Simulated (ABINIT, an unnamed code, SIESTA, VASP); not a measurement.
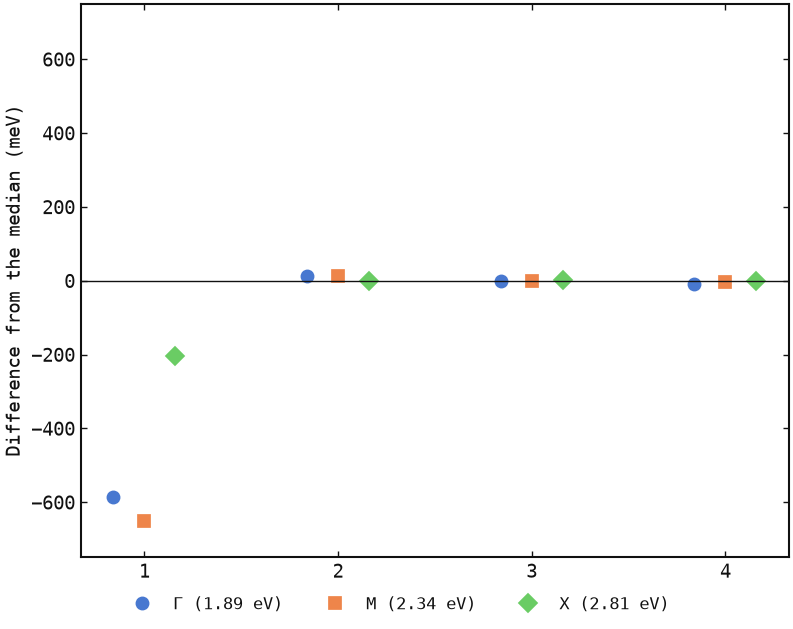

Direct gap at each named k point, for LaN, space group P4/nmm (No. 129), 4 atoms in the cell; a = 4.458 Å, c = 3.756 Å (tetragonal axes). Four programs ran PBEsol (no spin polarisation, no spin-orbit coupling) on the same cell and 6×6×7 k mesh. The plot shows each result less the median of the plane-wave and all-electron runs, which the legend gives. The cell is at −4 GPa in VASP. The smallest gap over all k points computed is less than these values: 1.61 eV in VASP, from the valence top at (0.167, 0.167, 0) in reduced coordinates to the conduction bottom at Γ.

The programs are ABINIT, unnamed-code LAPW, SIESTA and VASP. Which number lies farthest out, and which program is it likely to be?

Number 1, off by −651 meV at M; it is SIESTA (local basis). The numbers: 1 SIESTA; 2 unnamed-code LAPW; 3 VASP; 4 ABINIT.

The plane-wave and all-electron programs (VASP, ABINIT and unnamed-code LAPW) agree within 22 meV at these points. SIESTA departs by up to −651 meV (at M).

| program | kind | valence electrons | Γ (eV) | M (eV) | X (eV) |
| --- | --- | --- | --- | --- | --- |
| SIESTA | local basis | 32 | 1.298 | 1.688 | 2.602 |
| unnamed-code LAPW | all-electron | – | 1.897 | 2.351 | 2.805 |
| VASP | plane waves | 32 | 1.885 | 2.339 | 2.807 |
| ABINIT | plane waves | 32 | 1.876 | 2.336 | 2.804 |

Settings. PseudoDojo 0.4 standard (PBEsol files), Fermi-Dirac smearing of 0.05 eV (SIESTA). all-electron LAPW, Fermi-Dirac smearing of 0.05 eV (unnamed code). VASP PAW PBE potentials, release 64 (La, N), 520 eV cutoff, Fermi-Dirac smearing of 0.05 eV (VASP). JTH PAW PBE v2.0, 707 eV cutoff, Fermi-Dirac smearing of 0.05 eV (ABINIT).

Spin-orbit coupling is left out, which matters for La. Semilocal functionals put the empty 4f levels of La too low. LDA, GGA and most meta-GGA functionals understate gaps. The usual form of LaN is rocksalt. VASP and ABINIT: the PAW data sets were made with another functional. SIESTA: the basis of atomic orbitals isn't converged, which shifts gaps and empty levels.

Run times:

- unnamed code: 11 s of wall time on 4 threads of an Arm Neoverse V1, started by `dft run input.yaml --threads 4 --pin off --max-ram 12288MiB --backend cpu --events-out ev --progress --plain --runs-dir out`.

Timed once on a shared host, so it is rough. A time includes anything else that the run computed. The unnamed code was a development build.
